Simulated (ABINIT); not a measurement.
# LuN: phonon calculation (part 1 of 2)

The run: phonon calculation of LuN (Fm-3m, 2 atoms in the cell). Method and program: Kohn-Sham DFT of a periodic cell, LDA, JTH PAW LDA v2.0, no spin polarisation (ABINIT 10.8.3).

The structure derives from an entry of the Crystallography Open Database.

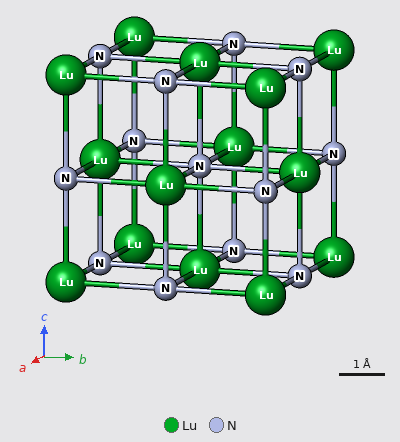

**Figure 1.** The structure as given in the input (ball-and-stick view of the cell 4 times as large as that of the calculation, set on its symmetry axes, seen slightly off an axis).

**Input file**
```
# Datasets
ndtset 2

# Pseudopotentials
pp_dirpath "./"
pseudos "Lu.LDA_PW-JTH.xml, N.LDA_PW-JTH.xml"

# Structure
acell 3*1.0
rprim
     0.0000000000     4.4295120457     4.4295120457
     4.4295120457     0.0000000000     4.4295120457
     4.4295120457     4.4295120457     0.0000000000
ntypat 2
znucl 71 7
natom 2
typat 1 2
chkprim 0
chksymtnons 0
tolsym 1.0e-6
xred
            0.0            0.0            0.0
            1/2            1/2            1/2

# Plane-wave basis
ecut 26.0
pawecutdg 48.0
ecutsm 0.5

# k points
ngkpt 6 6 6
nshiftk 4
shiftk
     0.5000000000     0.5000000000     0.5000000000
     0.5000000000     0.0000000000     0.0000000000
     0.0000000000     0.5000000000     0.0000000000
     0.0000000000     0.0000000000     0.5000000000

# Exchange and correlation
ixc 7

# Bands and occupations
nband 23
occopt 3
tsmear 0.00183747

# SCF cycle
nstep 80

# Output
prteig 0
prtebands 0
prtwf 0
prtden 0
prtpot 0

# Dataset 1: ground state
kptopt1 1
tolvrs1 1.0e-11
prtwf1 1
tolwfr1 1.0e-14
nbdbuf1 4
nline1 6

# Dataset 2: response at q = 0 to atomic displacements
rfphon2 1
rfatpol2 1 2
rfdir2 1 1 1
getwfk2 1
kptopt2 2
nqpt2 1
qpt2 0.0 0.0 0.0
tolvrs2 1.0e-8
```

**File mrgddb.in**
```
merged_DDB
LuN
2
runo_DS1_DDB
runo_DS2_DDB
```

**File anaddb.abi**
```
ddb_filepath "merged_DDB"
output_file "anaddb.abo"
outdata_prefix "ana"
asr 2
chneut 0
dipdip 0
dieflag 0
enunit 0
eivec 1
nph1l 1
qph1l 0.0 0.0 0.0 1.0
```

Run on 1 thread of Arm Neoverse V1, 24 GiB of memory available, shared host.

Launch command:
```bash
abinit run.abi > log 2>&1
mrgddb < mrgddb.in > mrgddb.log 2>&1
anaddb anaddb.abi > anaddb.log 2>&1
```

**The program's output**
```
.Version 10.8.3 of ABINIT
 DATASET    1 : space group Fm -3 m (#225); Bravais cF (face-center cubic)
================================================================================
 Values of the parameters that define the memory need for DATASET  1.
     intxc =       0    ionmov =       0      iscf =      17    lmnmax =      32
     lnmax =       8     mgfft =      30  mpssoang =       4    mqgrid =    3001
     natom =       2  nloc_mem =       2    nspden =       1   nspinor =       1
    nsppol =       1      nsym =      48    n1xccc =       1    ntypat =       2
    occopt =       3   xclevel =       1
       mpw =        1109          nfft =       27000          nkpt =          28
 PAW method is used; the additional fine FFT grid is defined by:
   mgfftf=        40    nfftf =     64000
================================================================================
================================================================================

 DATASET    2 : space group Fm -3 m (#225); Bravais cF (face-center cubic)
================================================================================
 Values of the parameters that define the memory need for DATASET  2 (RF).
     intxc =       0      iscf =       7    lmnmax =      32     lnmax =       8
     mgfft =      30  mpssoang =       4    mqgrid =    3001     natom =       2
  nloc_mem =       2    nspden =       1   nspinor =       1    nsppol =       1
      nsym =      48    n1xccc =       1    ntypat =       2    occopt =       3
   xclevel =       1
      nfft =       27000          nkpt =         432
================================================================================
================================================================================

--------------------------------------------------------------------------------
------------- Echo of variables that govern the present computation ------------
--------------------------------------------------------------------------------
 -outvars: echo values of preprocessed input variables --------
            acell      1.0000000000E+00  1.0000000000E+00  1.0000000000E+00 Bohr
              amu      1.74967000E+02  1.40067400E+01
          chkprim           0
      chksymtnons           0
             ecut      2.60000000E+01 Hartree
           ecutsm      5.00000000E-01 Hartree
           getwfk1          0
           getwfk2          1
             iscf1         17
             iscf2          7
              ixc           7
           jdtset        1    2
                       outvar_i_n : Printing only first  50 k-points.
           kptopt1          1
           kptopt2          2
         kptrlatt        6   -6    6     -6    6    6     -6   -6    6
          kptrlen      5.31541445E+01
            natom           2
            nband1         23
            nband2         23
           nbdbuf1          4
           nbdbuf2          2
           ndtset           2
            ngfft          30      30      30
          ngfftdg          40      40      40
             nkpt1         28
             nkpt2        432
            nline1          6
            nline2          4
             nqpt1          0
             nqpt2          1
            nstep          80
             nsym          48
           ntypat           2
                       prtocc : prtvol=0, do not print more k-points.
           occopt           3
        optdriver1          0
        optdriver2          1
        pawecutdg      4.80000000E+01 Hartree
           prtden           0
        prtebands           0
           prteig           0
            prtwf1          1
            prtwf2          0
           rfphon1          0
           rfphon2          1
            rprim      0.0000000000E+00  4.4295120457E+00  4.4295120457E+00
                       4.4295120457E+00  0.0000000000E+00  4.4295120457E+00
                       4.4295120457E+00  4.4295120457E+00  0.0000000000E+00
           shiftk      5.00000000E-01  5.00000000E-01  5.00000000E-01
          spgroup         225
           tolsym      1.00000000E-06
           tolvrs1     1.00000000E-11
           tolvrs2     1.00000000E-08
           tolwfr1     1.00000000E-14
           tolwfr2     0.00000000E+00
           tsmear      1.83747000E-03 Hartree
            typat      1  2
           useylm           1
                       outvars : Printing only first  50 k-points.
           xangst      0.0000000000E+00  0.0000000000E+00  0.0000000000E+00
                       2.3439968284E+00  2.3439968284E+00  2.3439968284E+00
            xcart      0.0000000000E+00  0.0000000000E+00  0.0000000000E+00
                       4.4295120457E+00  4.4295120457E+00  4.4295120457E+00
             xred      0.0000000000E+00  0.0000000000E+00  0.0000000000E+00
                       5.0000000000E-01  5.0000000000E-01  5.0000000000E-01
            znucl       71.00000    7.00000

================================================================================

 chkinp: Checking input parameters for consistency, jdtset=   1.

 chkinp: Checking input parameters for consistency, jdtset=   2.

================================================================================
== DATASET  1 ==================================================================

--- !DatasetInfo
iteration_state: {dtset: 1, }
dimensions: {natom: 2, nkpt: 28, mband: 23, nsppol: 1, nspinor: 1, nspden: 1, mpw: 1109, }
cutoff_energies: {ecut:  26.0, pawecutdg:  48.0, }
electrons: {nelect:   3.00000000E+01, charge:   0.00000000E+00, occopt:   3.00000000E+00, tsmear:   1.83747000E-03, }
meta: {optdriver: 0, ionmov: 0, optcell: 0, iscf: 17, paral_kgb: 0, }
...

 Exchange-correlation functional for the present dataset will be:
  LDA: Perdew-Wang 92 LSD fit to Ceperley-Alder data - ixc=7
  J.P.Perdew and Y.Wang, PRB 45, 13244 (1992)

 Real(R)+Recip(G) space primitive vectors, cartesian coordinates (Bohr,Bohr^-1):
 R(1)=  0.0000000  4.4295120  4.4295120  G(1)= -0.1128793  0.1128793  0.1128793
 R(2)=  4.4295120  0.0000000  4.4295120  G(2)=  0.1128793 -0.1128793  0.1128793
 R(3)=  4.4295120  4.4295120  0.0000000  G(3)=  0.1128793  0.1128793 -0.1128793
 Unit cell volume ucvol=  1.7381916E+02 bohr^3
 Angles (23,13,12)=  6.00000000E+01  6.00000000E+01  6.00000000E+01 degrees

 Coarse grid specifications (used for wave-functions):

 getcut: wavevector=  0.0000  0.0000  0.0000  ngfft=  30  30  30
         ecut(hartree)=     26.000   => boxcut(ratio)=   2.08872

 Fine grid specifications (used for densities):

 getcut: wavevector=  0.0000  0.0000  0.0000  ngfft=  40  40  40
         ecut(hartree)=     48.000   => boxcut(ratio)=   2.04740

--- Pseudopotential description ------------------------------------------------
- pspini: atom type   1  psp file is ./Lu.LDA_PW-JTH.xml
 Pseudopotential format is: paw10
 basis_size (lnmax)=  8 (lmn_size= 32), orbitals=   0   0   1   1   2   2   3   3
 Spheres core radius: rc_sph= 2.50723334
 Shapefunction is SIN type: shapef(r)=[sin(pi*r/rshp)/(pi*r/rshp)]**2
 Radius for shape functions =  2.31030136
 Compensation charge density is not taken into account in XC energy/potential

- pspini: atom type   2  psp file is ./N.LDA_PW-JTH.xml
 Pseudopotential format is: paw10
 basis_size (lnmax)=  4 (lmn_size=  8), orbitals=   0   0   1   1
 Spheres core radius: rc_sph= 1.20497474
 Shapefunction is SIN type: shapef(r)=[sin(pi*r/rshp)/(pi*r/rshp)]**2
 Radius for shape functions =  1.00243812
 Compensation charge density is not taken into account in XC energy/potential

   2.30998746E+03                                ecore*ucvol(ha*bohr**3)
--------------------------------------------------------------------------------

================================================================================

--- !BeginCycle
iteration_state: {dtset: 1, }
solver: {iscf: 17, nstep: 80, nline: 6, wfoptalg: 10, }
tolerances: {tolwfr: 1.00E-14, tolvrs: 1.00E-11, }
...

     iter   Etot(hartree)      deltaE(h)  residm     nres2
 ETOT  1  -280.85588158386    -2.809E+02 6.467E+01 1.175E+02
 ETOT  2  -294.28127777710    -1.343E+01 3.572E+00 3.227E+03
 ETOT  3  -288.24501574914     6.036E+00 2.372E+01 2.188E+02
 ETOT  4  -288.57001517649    -3.250E-01 8.859E-01 1.146E+02
 ETOT  5  -288.42020914463     1.498E-01 2.138E-01 4.610E+01
 ETOT  6  -288.43365583725    -1.345E-02 8.795E-04 4.747E+01
 ETOT  7  -288.42462144765     9.034E-03 1.738E-02 3.673E+01
 ETOT  8  -288.38931249634     3.531E-02 2.055E-01 2.111E+01
 ETOT  9  -288.33683487794     5.248E-02 7.816E-02 4.578E+00
 ETOT 10  -288.32535068059     1.148E-02 5.837E-02 2.588E+00
 ETOT 11  -288.31056314742     1.479E-02 7.467E-02 9.164E-01
 ETOT 12  -288.31141442032    -8.513E-04 1.605E-03 9.380E-01
 ETOT 13  -288.31359423581    -2.180E-03 3.271E-05 1.128E+00
 ETOT 14  -288.30742339921     6.171E-03 3.856E-03 9.515E-01
 ETOT 15  -288.30784677628    -4.234E-04 1.394E-03 6.870E-01
 ETOT 16  -288.30599253860     1.854E-03 1.202E-02 6.303E-02
 ETOT 17  -288.30517973395     8.128E-04 6.831E-03 3.609E-02
 ETOT 18  -288.30515814395     2.159E-05 2.932E-03 5.297E-03
 ETOT 19  -288.30515180446     6.339E-06 7.608E-04 3.395E-04
 ETOT 20  -288.30521800474    -6.620E-05 5.048E-05 3.676E-03
 ETOT 21  -288.30522698858    -8.984E-06 1.763E-06 2.252E-03
 ETOT 22  -288.30522687809     1.105E-07 2.204E-07 2.247E-03
 ETOT 23  -288.30522667139     2.067E-07 1.457E-07 2.201E-03
 ETOT 24  -288.30522525615     1.415E-06 3.764E-06 1.691E-03
 ETOT 25  -288.30523536845    -1.011E-05 6.682E-05 4.619E-03
 ETOT 26  -288.30523847812    -3.110E-06 1.095E-06 6.043E-03
 ETOT 27  -288.30522764818     1.083E-05 9.324E-05 3.685E-03
 ETOT 28  -288.30522466151     2.987E-06 5.714E-06 8.173E-04
 ETOT 29  -288.30522226886     2.393E-06 2.210E-05 4.078E-05
 ETOT 30  -288.30522285410    -5.852E-07 3.492E-08 5.166E-05
 ETOT 31  -288.30522279708     5.702E-08 7.976E-09 1.972E-06
 ETOT 32  -288.30522279744    -3.570E-10 5.317E-10 3.343E-07
 ETOT 33  -288.30522279702     4.215E-10 4.969E-09 1.424E-07
 ETOT 34  -288.30522279708    -6.230E-11 6.498E-11 1.037E-07
 ETOT 35  -288.30522279697     1.069E-10 1.330E-11 2.069E-08
 ETOT 36  -288.30522279695     2.376E-11 1.324E-11 4.313E-10
 ETOT 37  -288.30522279695    -2.672E-12 1.556E-12 2.893E-11
 ETOT 38  -288.30522279695    -2.842E-13 4.918E-13 2.244E-12
 ETOT 39  -288.30522279695     2.842E-13 7.564E-14 9.204E-12
 ETOT 40  -288.30522279695    -6.253E-13 9.007E-14 2.961E-12
 ETOT 41  -288.30522279695     1.705E-12 1.635E-13 4.222E-14
 ETOT 42  -288.30522279695     3.411E-13 9.986E-15 9.468E-15

 At SCF step   42  max residual=  9.99E-15 < tolwfr=  1.00E-14 AND nres2   =  9.47E-15 < tolvrs=  1.00E-11 =>converged.

 Cartesian components of stress tensor (hartree/bohr^3)
  sigma(1 1)= -2.17020571E-06  sigma(3 2)=  0.00000000E+00
  sigma(2 2)= -2.17020571E-06  sigma(3 1)=  0.00000000E+00
  sigma(3 3)= -2.17020571E-06  sigma(2 1)=  0.00000000E+00

--- !ResultsGS
iteration_state: {dtset: 1, }
comment   : Summary of ground state results
lattice_vectors:
- [  0.0000000,   4.4295120,   4.4295120, ]
- [  4.4295120,   0.0000000,   4.4295120, ]
- [  4.4295120,   4.4295120,   0.0000000, ]
lattice_lengths: [   6.26428,    6.26428,    6.26428, ]
lattice_angles: [ 60.000,  60.000,  60.000, ] # degrees, (23, 13, 12)
lattice_volume:   1.7381916E+02
convergence: {deltae:  3.411E-13, res2:  9.468E-15, residm:  9.986E-15, diffor: null, }
etotal    :  -2.88305223E+02
entropy   :   0.00000000E+00
fermie    :   3.10717758E-01
cartesian_stress_tensor: # hartree/bohr^3
- [ -2.17020571E-06,   0.00000000E+00,   0.00000000E+00, ]
- [  0.00000000E+00,  -2.17020571E-06,   0.00000000E+00, ]
- [  0.00000000E+00,   0.00000000E+00,  -2.17020571E-06, ]
pressure_GPa:   6.3850E-02
xred      :
- [  0.0000E+00,   0.0000E+00,   0.0000E+00, Lu]
- [  5.0000E-01,   5.0000E-01,   5.0000E-01,  N]
cartesian_forces: # hartree/bohr
- [ -0.00000000E+00,  -0.00000000E+00,  -0.00000000E+00, ]
- [ -0.00000000E+00,  -0.00000000E+00,  -0.00000000E+00, ]
force_length_stats: {min:   0.00000000E+00, max:   0.00000000E+00, mean:   0.00000000E+00, }
...

 Integrated electronic density in atomic spheres:
 ------------------------------------------------
 Atom  Sphere_radius  Integrated_density
    1        2.50723         22.95468288
    2        1.20497          2.54630800

================================================================================

 ----iterations are completed or convergence reached----

 Mean square residual over all n,k,spin=   34.769E-16; max=  99.863E-16
 reduced coordinates (array xred) for    2 atoms
       0.000000000000      0.000000000000      0.000000000000
       0.500000000000      0.500000000000      0.500000000000
 rms dE/dt=  0.0000E+00; max dE/dt=  0.0000E+00; dE/dt below (all hartree)
    1       0.000000000000      0.000000000000      0.000000000000
    2       0.000000000000      0.000000000000      0.000000000000

 cartesian coordinates (angstrom) at end:
    1      0.00000000000000     0.00000000000000     0.00000000000000
    2      2.34399682841457     2.34399682841457     2.34399682841457

 cartesian forces (hartree/bohr) at end:
    1     -0.00000000000000    -0.00000000000000    -0.00000000000000
    2     -0.00000000000000    -0.00000000000000    -0.00000000000000
 frms,max,avg= 0.0000000E+00 0.0000000E+00   0.000E+00  0.000E+00  0.000E+00 h/b
```

The LDA phonon run behind this needed 8.4 min on one thread of Arm Neoverse V1. The machine was shared with other jobs, which can slow a run.
